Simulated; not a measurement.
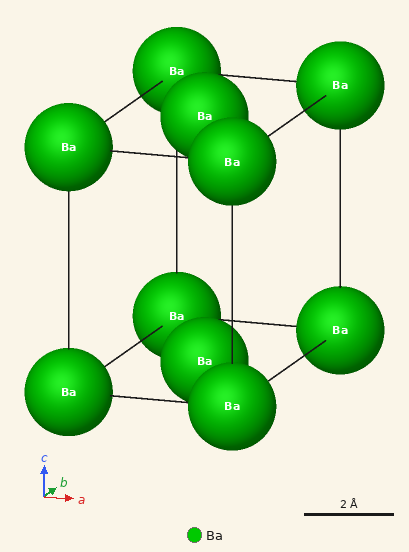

This is a symmetric starting cell of Ba. A spheres-only model of the conventional cell (2 times the calculation's cell), seen slightly off an axis. Lengths and directions refer to the drawn axes.

Theory: DFT PBE, scalar-relativistic, plane waves, PAW. (plane-wave cutoff 420 eV; k-point mesh 12 × 12 × 8; occupations gaussian; smearing width 0.1 eV; no spin polarisation)

The variant: The cell is strained by −0.7 % along a, −1.4 % along b, −2.6 % along c (volume −4.6 %), the atoms keeping their fractional coordinates. No relaxation follows. The starting cell wasn't computed here and needn't be at equilibrium, so the pressure needn't be due to the change alone.

> What is the effect?

The pressure is 0.6 GPa (not all of it need come from the change, since the unchanged cell can be under pressure at this level too). The principal stresses (compression positive) are 2.9 GPa along a, 1.5 GPa along b, −2.4 GPa along c. All forces vanish by symmetry. Near-neighbour distances before and after: Ba–Ba 4.141 → 4.089 Å, Ba–Ba 3.910 → 3.882 Å. The space group stays Cmmm (No. 65).

Drawn alike, the variant:

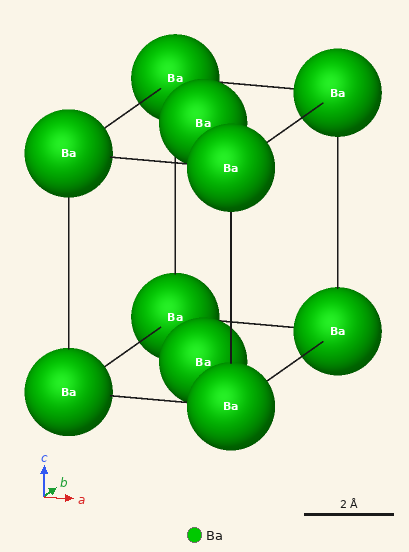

The PBE single point behind this took 5.6 s of wall time on one thread (processor not recorded). The command was `dft run input.yaml --threads 1 --pin off --max-ram 1331MiB --backend cpu --events-out ev --progress --plain --runs-dir out`. The program was a development build.
